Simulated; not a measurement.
## TiMo (space group Cmmm, No. 65): the states at the Fermi level

Input file:

```yaml
crystal:
  lattice:
    - [1.593572, -2.36042284, 0.0]
    - [1.593572, 2.36042284, 0.0]
    - [0.0, 0.0, 4.2507215]
  atoms:
    - { symbol: Ti, position: [0.5, 0.5, 0.5] }
    - { symbol: Mo, position: [0.0, 0.0, 0.0] }
basis:
  ecutwfc: 420
kpoints:
  mp_grid: { grid: [14, 14, 10] }
hamiltonian:
  xc: pbe
scf:
  occupations: { method: gaussian, width: 0.05 }
output:
  forces: true
  eigenvalues: true
  eigenstates:
    nscf_kmesh: { grid: [22, 22, 14] }
    top_band: c6
    de_dk: true
    localisation: true
  stress: true
checkpoint:
  write: ck
  compress: false
  write_wavefunctions: false
  write_every: 100000
```

Launched as:

```sh
dft run input.yaml --threads 1 --pin off --max-ram 3072MiB --backend cpu --events-out ev --progress --plain --runs-dir out
```

Method: DFT PBE, scalar-relativistic, plane waves, PAW; levels and slopes on a dense k mesh at the converged density. No spin polarisation. k mesh for the levels: 22×22×14. Unrelaxed database geometry. The cell comes from a database of computed structures, not from a measurement.

## 1. The sheets

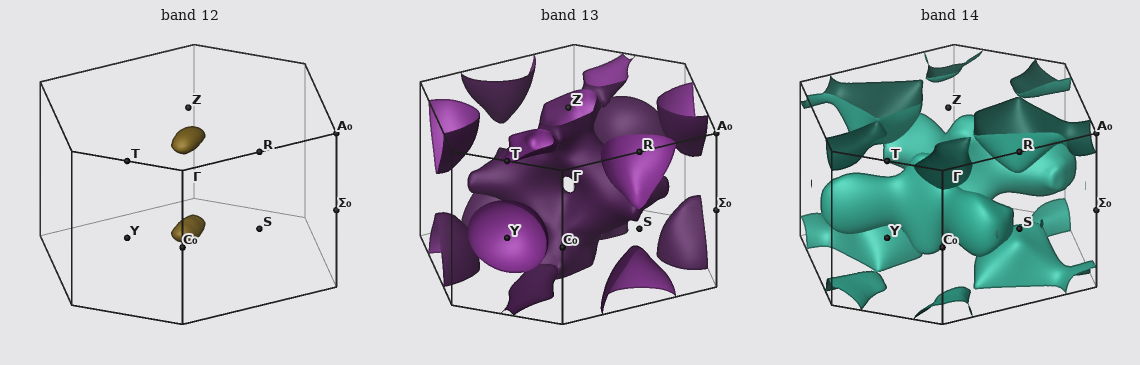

Fermi surface of this crystal. Each panel holds one band. The brighter face of a sheet looks towards empty states.

What does each sheet look like, and where are the electron and hole pockets?

Answer. Three bands cross the Fermi level; this is a three-dimensional metal.

Band 12: two hole pockets on the Γ–Z line (each 0.15 % of the zone).
Band 13: two hole pockets centred at R (each 3.7 % of the zone), one hole pocket centred at Y (2.2 % of the zone), one hole pocket centred at T (1.2 % of the zone) and one open hole tube parallel to Γ–Z.
Band 14: two electron pockets on the Z–A₀ line (each 5.3 % of the zone) and two electron pockets on the Γ–Y line (each 3.9 % of the zone).
A pocket cut by a face of the zone is counted once with the part on the opposite face.
The shape of the surface of band 13 and band 14 changes its kind within 0.03 eV of this level, so small parts may appear, vanish, join or separate.

How large are the density of states and the plasma frequency?

Answer. The density of states at the Fermi level is 2.3 states/eV per primitive cell. The intraband plasma frequencies along the cartesian axes x, y and z of the cell as given are 6.4, 6.8 and 6.2 eV.

## 2. Quantum oscillations

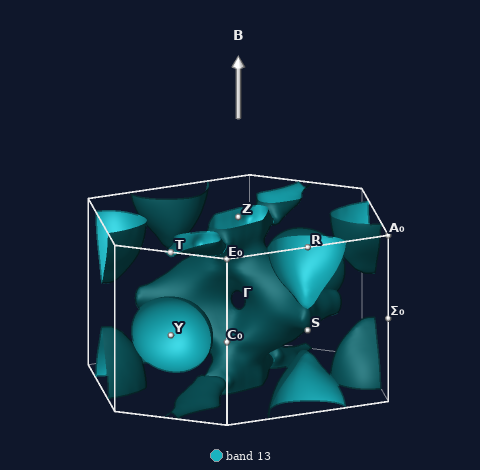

A band of this crystal with a closed pocket at the Fermi level (other bands may have more); the arrow B points along [001]. One band is drawn. The brighter face of a sheet looks towards empty states. Conventional cell: a = 3.19 Å, b = 4.72 Å, c = 4.25 Å, α = 90.00°, β = 90.00°, γ = 90.00°.

Estimate the largest cross-section normal to [001], and the quantum-oscillation frequency for a field along [001], of the pocket of band 13 at Y and the pocket of band 13 at T.

Answer. The hole pocket of band 13 at Y: about 0.37 Å⁻², so F = ħA/2πe ≈ 3.9 kT; it holds 0.044 holes per cell. The hole pocket of band 13 at T: about 0.39 Å⁻², so F = ħA/2πe ≈ 4.1 kT; it holds 0.023 holes per cell.

## 3. Cuts and bands

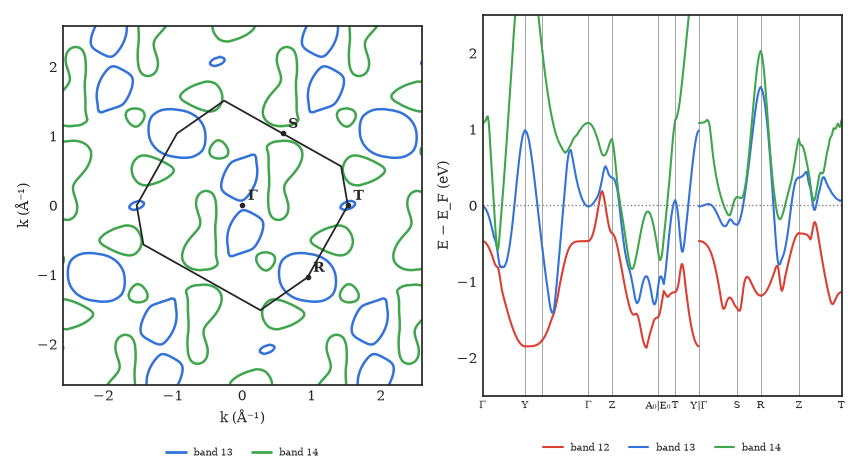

This crystal: cut through the Fermi surface in the plane through Γ, T and S, and the bands that cross the Fermi level.

Give each band's level at the labelled points, in eV from the Fermi level.

Answer.
```
   band      Γ      Y      T      Z      S      R
band 12  −0.47  −1.85  −1.14  −0.36  −1.34  −1.19
band 13  −0.01  +0.99  +0.07  +0.36  −0.25  +1.55
band 14  +1.08  above  +1.12  +0.87  +0.11  +2.02
```

Negative values are filled states; "above" and "below" lie outside the plotted window.

## 4. Speeds

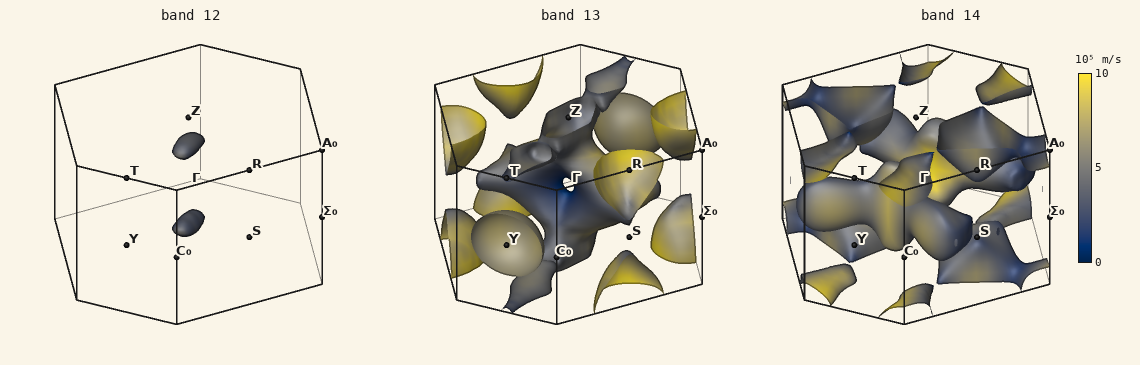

Fermi surface of this crystal, coloured by the Fermi speed.

Give the range and mean of the Fermi speed for each band.

Answer. Band 12: 3.1 to 4.6 × 10⁵ m/s over most of the sheet, 3.8 × 10⁵ m/s on average over states. Band 13: 2.4 to 9.6 × 10⁵ m/s over most of the sheet, 5.0 × 10⁵ m/s on average over states. Band 14: 2.3 to 8.8 × 10⁵ m/s over most of the sheet, 4.3 × 10⁵ m/s on average over states.

Which of these bands adds most to the density of states at the Fermi level?

Answer. Band 14, with 1.3 of 2.3 states/eV per cell.

## 5. Weight on the atoms

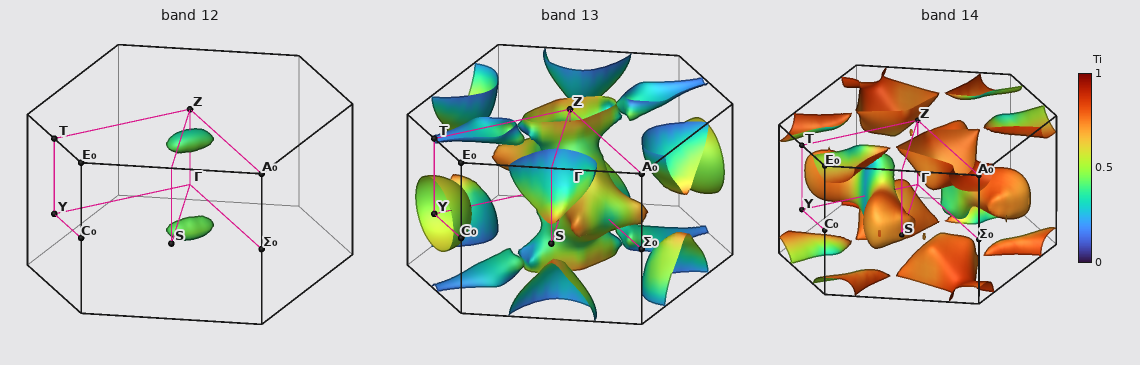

Fermi surface of this crystal, coloured by the weight of the states on Ti (Voronoi cells).

How much Ti character do the sheets have, and what else?

Answer. Band 12: Mo (58 %) and Ti (42 %). Band 13: Mo (55 %) and Ti (45 %). Band 14: Ti (71 %) and Mo (29 %).

Spin-orbit coupling is left out; with Mo it can split, shift or remove sheets. A magnetic state wasn't tried and may lie lower. The mesh is coarse (steps of 0.11 Å⁻¹). Necks and pockets thinner than about two mesh steps aren't resolved, so separate pockets may in truth be joined.

Time for the whole run: 35 s on 1 thread of Intel(R) Xeon(R) Platinum 8259CL CPU @ 2.50GHz (Skylake/Cascade Lake) (shared host), peak memory 0.61 GiB.
